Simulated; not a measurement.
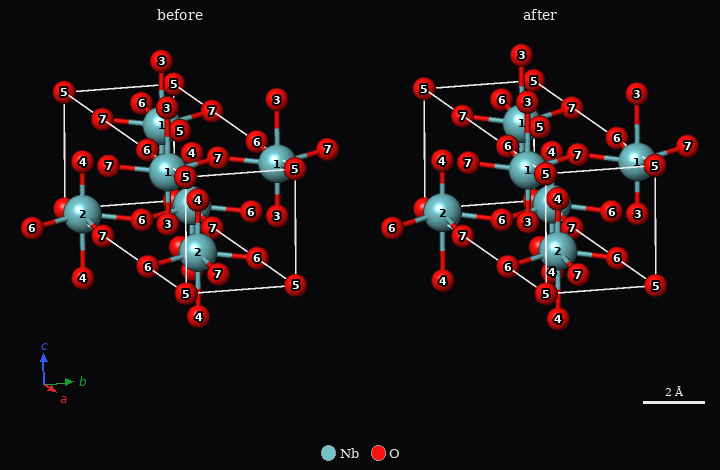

Left: solid Nb$_{2}$O$_{5}$ (set up in C2/m). Right: the same structure after one change, at the same scale. Style: ball-and-stick. Shown: the conventional cell (2 times the calculation's cell), slightly off an axis. Lengths and directions refer to the drawn axes.

Theory: DFT PBEsol, scalar-relativistic, plane waves, PAW. Settings: plane-wave cutoff 420 eV; k-point mesh 8 × 8 × 8; occupations gaussian; smearing width 0.02 eV; no spin polarisation.

What was changed?

Strain along c alone, +3.0 %, is applied. The other axes are held and the atoms relaxed.

How do the computed properties respond?

It costs 7.8 meV per atom. The pressure goes from 0.0 to −3.1 GPa. The principal stresses (compression positive) are −1.7 GPa along b, −2.4 GPa along a, −5.3 GPa along c. The gap on the k-mesh: 2.17 eV before, 2.42 eV after. The drawn cell changes as follows: a unchanged at 12.868 Å, b unchanged at 3.820 Å, c 3.958 → 4.077 Å (+3.0 %); the volume changes by +3.0 %. The largest moves relative to the cell, 0.044 Å, are those of Nb1 and Nb2. Nb1 goes along −c. By element the largest moves are Nb 0.044 Å, O 0.027 Å. Near-neighbour distances before and after: Nb–O 2.174 → 2.309 Å, Nb–O 1.785 → 1.769 Å, Nb–O 1.900 → 1.907 Å, Nb–O 1.987 → 1.994 Å. The space group stays C2/m (No. 12).

Wall time of the runs with 7 atoms in the input, where recorded: PBEsol single point, 12 s; PBEsol relaxation, 73 s. They ran on 2 threads of Arm Neoverse V2. Launch command: `dft run input.yaml --threads 2 --pin off --max-ram 5120MiB --backend cpu --events-out ev --progress --plain --runs-dir out`. Each time covers all that its run computed. The hosts were shared, so the times are rough. The program was a development build.
